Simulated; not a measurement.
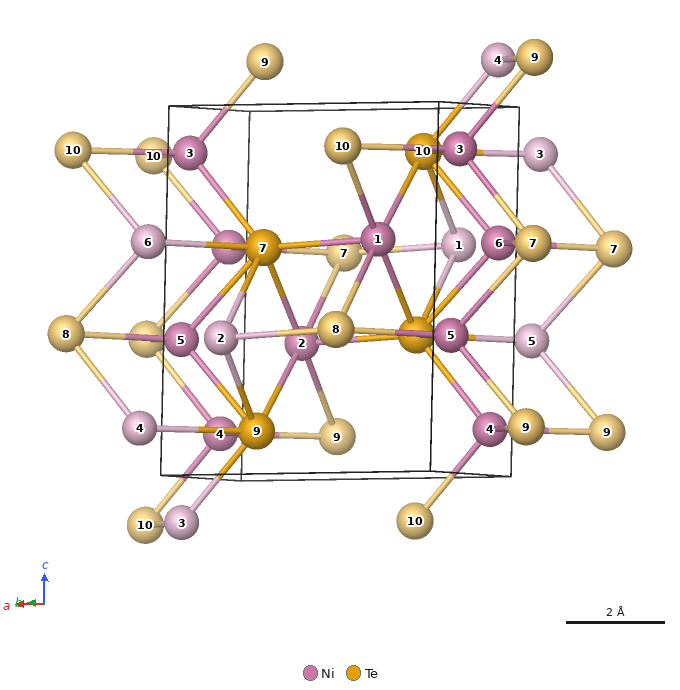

The structure as given in the input (ball-and-stick view of the cell of the calculation, seen at an oblique angle; neighbours outside the cell are drawn fainter; atoms are numbered from 1 in the order of the input).

# Run report: Ni₃Te₂, band-structure calculation (part 1 of 2)

- system: Ni₃Te₂ (10 atoms in the cell)
- method: DFT PBE, scalar-relativistic, plane waves, PAW, no spin polarisation

The structure derives from an entry of the Crystallography Open Database. Figures and captions count atoms from 1; the log counts them from 0 in places.

The program's output:
```
scf.n_extra_bands = 25 over 86 filled bands (N_el = 172.0): the run solves 111 bands
Engine: dft, x86_64-unknown-linux-gnu
Pseudopotentials: kind: paw
Pseudopotential: Ni, paw, valence charge 18, recommended cutoff 420 eV (normal), Ni.paw
Pseudopotential: Te, paw, valence charge 16, recommended cutoff 420 eV (normal), Te.paw
Functional definition: PBE
  parameter kappa = 0.804
  parameter beta = 0.06672455060314922
  exchange = pbe_x(kappa = kappa, mu = beta*pi^2/3)
  correlation = pbe_c(beta = beta)
Crystal: 10 atoms, lattice volume = 177.222 Å³
Basis set: ecut = 420 eV, 3477 PW (Γ), exchange–correlation on 90×54×108 points (8 copies of the dense FFT grid, shifted against one another)
Bands: 111, of which v1, the nominal top of the filled ones, is band 86 counted from 1 (85 counted from 0)
Symmetry: 4 space group operations
Space group: P21/m (ITA 11), of the structure as read, at distance tolerance 5.6e-5 Å
k-points: 120 of 360
Non-local potential: Ni, projectors of the file, l = 0: 3, l = 1: 2, l = 2: 3, l = 3: 1
Non-local potential: Te, projectors of the file, l = 0: 2, l = 1: 2, l = 2: 2, l = 3: 2
PAW form: soft (Blöchl's): semilocal exchange-correlation on the pseudo side does not see the compensation charge
PAW one-centre angular grid: Ni, 590 points (default); XC on 64 Gauss nodes
PAW one-centre angular grid: Te, 590 points (default); XC on 64 Gauss nodes
Initial density: superposition of atomic densities (neutral atoms: chi_scale 0, normalization atom), corrected by the library's trained network
Initial wavefunctions: pseudopotential atomic-orbital guess
Functional: x = pbe(κ = 0.804, μ = 0.2195149727645171), c = pbe(β = 0.06672455060314922)
SCF iter   1: F=—  HF=-62959.814450 eV  |F-HF|=—  |Δ(HF+E_count)|=         —  Δρ=7.11e-3  dr2=8.61e-2  ethr=1.77e-3  ⟨swp⟩=5.0  Hψ=47658  notcnv=0  defer=982
preconditioner: auto → LDOS  [metal: Δε(μ)=0.001 eV  Ē_g=9.251 eV  σ=0.100 eV  W_gap=0.01  n_scr=62 (ndim 8)  ℏωp=25.6 eV  f_vac=0.049  D(μ)=8.61/eV (n_scr^D=72)  β→1.0]
SCF iter   2: F=—  HF=-62959.811106 eV  |F-HF|=—  |Δ(HF+E_count)|=   3.34e-3  Δρ=2.97e-3  dr2=8.57e-3  ethr=5.00e-5  ⟨swp⟩=2.1  Hψ=20528  notcnv=0  defer=1461
SCF iter   3: F=—  HF=-62959.810899 eV  |F-HF|=—  |Δ(HF+E_count)|=   2.06e-4  Δρ=3.00e-3  dr2=1.04e-2  ethr=4.99e-6  ⟨swp⟩=2.0  Hψ=21758  notcnv=0  defer=1461
SCF iter   4: F=—  HF=-62959.809609 eV  |F-HF|=—  |Δ(HF+E_count)|=   1.29e-3  Δρ=6.05e-4  dr2=3.81e-4  ethr=4.99e-6  ⟨swp⟩=2.0  Hψ=15681  notcnv=0  defer=1461
SCF iter   5: F=—  HF=-62959.809548 eV  |F-HF|=—  |Δ(HF+E_count)|=   6.07e-5  Δρ=2.78e-4  dr2=9.72e-5  ethr=2.22e-7  ⟨swp⟩=2.0  Hψ=20840  notcnv=0  defer=1461
SCF iter   6: F=—  HF=-62959.809561 eV  |F-HF|=—  |Δ(HF+E_count)|=   1.27e-5  Δρ=9.18e-5  dr2=1.39e-5  ethr=5.65e-8  ⟨swp⟩=2.0  Hψ=15472  notcnv=0  defer=1461
SCF iter   7: F=—  HF=-62959.809561 eV  |F-HF|=—  |Δ(HF+E_count)|=   6.86e-7  Δρ=4.79e-5  dr2=2.78e-6  ethr=8.06e-9  ⟨swp⟩=2.0  Hψ=14476  notcnv=0  defer=1461
SCF iter   8: F=—  HF=-62959.809561 eV  |F-HF|=—  |Δ(HF+E_count)|=   1.60e-7  Δρ=2.19e-5  dr2=6.89e-7  ethr=1.62e-9  ⟨swp⟩=2.0  Hψ=14678  notcnv=0  defer=1461
SCF iter   9: F=-62959.809561 eV  HF=-62959.809561 eV  |F-HF|=6.66e-8  |Δ(HF+E_count)|=   1.38e-8  Δρ=7.17e-6  dr2=8.07e-8  ethr=5.81e-11  ⟨swp⟩=14.6  Hψ=113085  notcnv=0
SCF 1 converged in 9 iterations: F = -62959.809561 eV  dr2 = 8.07e-8
  greatest PAW one-centre occupation: 1.001 electrons in one spin orbital (limit 2), on the Ni atom at site 1 (counted from 0), in its partial waves of l = 1
```

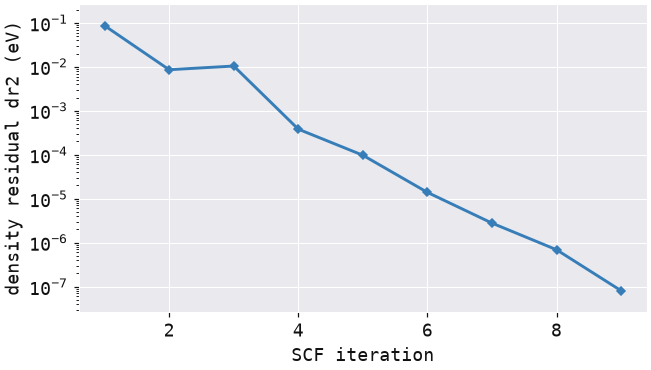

Convergence of the self-consistent field: density residual dr2 against the SCF iteration. The residual falls almost steadily, with no more than small rises.

```
NSCF: frozen V_eff on 141 k-points
NSCF: frozen V_eff on 328 k-points
SCF converged after 9 iterations
Free energy (F): -62959.809561 eV
Harris-Foulkes:  -62959.809561 eV  (|F-HF|=6.66e-8)
Internal energy: -62959.767216 eV  (E = F + TS)
E sigma→0 (E₀):  -62959.788388 eV
Entropy (-TS):   -0.042345 eV (-4.235 meV/atom)
Fermi energy:    14.165911 eV
--- Per-component energies (eV) ---
  E_band       = -2873.732152
  E_kinetic    = 2434.262076
  E_local      = -33097.000731  (includes V_loc(G=0)·N_el)
  E_nonlocal   = 2613.291288
  E_hartree    = 15495.403901
  E_xc         = -1005.126586
  E_vxc        = -1072.084156  (∫ρ·V_xc dr)
  E_paw        = -28467.332034  (= ΣΔE_a)
  E_vpaw       = -4742.972965  (= ΣTr[D̂ρ^β])
  E_aug_tail   = 0.002365  (compensation charges beyond the density's cutoff)
  E_ewald      = -20933.267494
  E_smearing   = -0.042345  (= −TS)
  E_closure    = 0.000000  (closes the sum)
  Σ components = -62959.809561   (vs F -62959.809561, Δ=0.00e0)
--- Forces (eV/Å), atoms counted from 1 ---
  atom   1  Ni     0.00078323    -0.00000000    -0.00013336
  atom   2  Ni    -0.00078323     0.00000000     0.00013336
  atom   3  Ni    -0.00128936     0.00000000     0.00298272
  atom   4  Ni     0.00128936    -0.00000000    -0.00298272
  atom   5  Ni    -0.00157281    -0.00000000     0.00150877
  atom   6  Ni     0.00157281     0.00000000    -0.00150877
  atom   7  Te    -0.00281157    -0.00000000    -0.00194539
  atom   8  Te     0.00281157     0.00000000     0.00194539
  atom   9  Te     0.00047257    -0.00000000     0.00106999
  atom  10  Te    -0.00047257     0.00000000    -0.00106999
  max |Σ_I F_I| component: 2.17e-19 eV/Å
--- Stress (GPa, compression-positive) ---
       -0.027959      -0.000000      -0.000817
       -0.000000      -0.015686      -0.000000
       -0.000816      -0.000000      -0.004177
  P = ⅓ Tr σ = -0.0159 GPa (-0.159 kbar)
--- Band table (eV; the first three rows and the last of 120) ---
  k-point 0: bands = ["-88.8144", "-88.8104", "-88.8086", "-88.8047", "-88.7897", "-88.7891", "-49.3573", "-49.3544", "-49.3216", "-49.3207", "-49.2654", "-49.2607", "-49.2597", "-49.2592", "-49.2248", "-49.2102", "-49.2007", "-49.1915", "-49.1832", "-49.1679", "-49.1507", "-49.1275", "-49.1176", "-49.1159", "-23.5490", "-23.5471", "-23.5415", "-23.5406", "-23.5371", "-23.5326", "-23.5312", "-23.5292", "-23.5266", "-23.5256", "-23.3199", "-23.3185", "-23.3132", "-23.3117", "-23.2863", "-23.2847", "-23.2838", "-23.2823", "-23.2666", "-23.2660", "0.3745", "1.8886", "1.9955", "2.0624", "7.2345", "7.9062", "8.1053", "9.3090", "9.4992", "10.3512", "10.4284", "10.4596", "10.5378", "10.5699", "11.1568", "11.3034", "11.3144", "11.4159", "11.4483", "11.7761", "11.8072", "11.8481", "12.0529", "12.0786", "12.3841", "12.6115", "12.6205", "12.6258", "12.6527", "12.6606", "12.8513", "12.8708", "13.0670", "13.1138", "13.1183", "13.3230", "13.3701", "13.3755", "13.5577", "13.6782", "13.8565", "14.2736", "15.3633", "15.3798", "15.4439", "15.5159", "16.6209", "17.7406", "18.3850", "18.5472", "18.6420", "19.5266", "19.5992", "19.6806", "19.7740", "19.8744", "20.7217", "21.0499", "21.1397", "21.5779", "21.9649", "22.5403", "22.6563", "22.6616", "23.1498", "24.5528", "24.6291"]
  k-point 1: bands = ["-88.8143", "-88.8108", "-88.8082", "-88.8048", "-88.7898", "-88.7891", "-49.3573", "-49.3544", "-49.3217", "-49.3206", "-49.2654", "-49.2607", "-49.2596", "-49.2592", "-49.2245", "-49.2111", "-49.2007", "-49.1907", "-49.1832", "-49.1682", "-49.1505", "-49.1277", "-49.1176", "-49.1158", "-23.5490", "-23.5470", "-23.5415", "-23.5406", "-23.5371", "-23.5326", "-23.5312", "-23.5292", "-23.5266", "-23.5256", "-23.3199", "-23.3185", "-23.3132", "-23.3117", "-23.2863", "-23.2847", "-23.2838", "-23.2824", "-23.2666", "-23.2660", "0.4221", "1.6255", "2.0669", "2.1879", "7.2866", "7.9560", "8.3373", "8.8885", "9.9027", "10.3023", "10.4154", "10.4541", "10.5018", "10.5764", "10.8040", "11.1330", "11.3981", "11.4417", "11.4607", "11.7338", "11.8223", "11.9376", "12.0447", "12.1099", "12.2927", "12.5652", "12.5970", "12.6829", "12.6982", "12.7258", "12.8619", "12.8949", "13.0412", "13.0734", "13.1165", "13.2742", "13.3357", "13.3600", "13.6086", "13.7823", "13.8476", "14.4791", "14.9198", "15.0608", "15.4452", "15.7649", "17.0812", "17.7700", "18.1325", "18.7092", "18.7625", "19.2140", "19.5357", "19.6268", "19.9524", "20.0943", "20.6853", "21.2572", "21.3482", "21.8799", "22.0304", "22.0589", "23.0280", "23.2051", "23.4967", "24.1319", "24.4288"]
  k-point 2: bands = ["-88.8140", "-88.8115", "-88.8077", "-88.8049", "-88.7898", "-88.7891", "-49.3573", "-49.3544", "-49.3218", "-49.3205", "-49.2653", "-49.2608", "-49.2596", "-49.2593", "-49.2237", "-49.2130", "-49.2006", "-49.1891", "-49.1833", "-49.1687", "-49.1502", "-49.1282", "-49.1176", "-49.1156", "-23.5490", "-23.5470", "-23.5415", "-23.5406", "-23.5371", "-23.5326", "-23.5312", "-23.5292", "-23.5266", "-23.5256", "-23.3199", "-23.3185", "-23.3132", "-23.3118", "-23.2863", "-23.2847", "-23.2838", "-23.2824", "-23.2667", "-23.2660", "0.5486", "1.3092", "2.1093", "2.2962", "7.4311", "8.2045", "8.4604", "8.8357", "9.9885", "10.0977", "10.2508", "10.3283", "10.4552", "10.5620", "10.6682", "11.0741", "11.3534", "11.3945", "11.4971", "11.6528", "11.8751", "12.0181", "12.0316", "12.1557", "12.1670", "12.4779", "12.6242", "12.7473", "12.7528", "12.7630", "12.9285", "12.9546", "12.9908", "13.0945", "13.1134", "13.2158", "13.2678", "13.3281", "13.7331", "13.8416", "14.0114", "14.4701", "14.5154", "14.7241", "15.4528", "16.0165", "17.6778", "17.6854", "17.8843", "18.5053", "18.7080", "19.0414", "19.9200", "19.9261", "20.2811", "20.6916", "20.7466", "20.9242", "21.7557", "22.1251", "22.3243", "22.4683", "23.2080", "23.6057", "23.6760", "23.7186", "24.1345"]
```

A run of the PBE single point behind this (10 atoms in its input) needed 65 s of wall time on 8 threads (processor not recorded). The command was `dft run input.yaml --threads 8 --pin off --max-ram 22528MiB --backend cpu --events-out ev --progress --plain --runs-dir out`. The program was a development build.
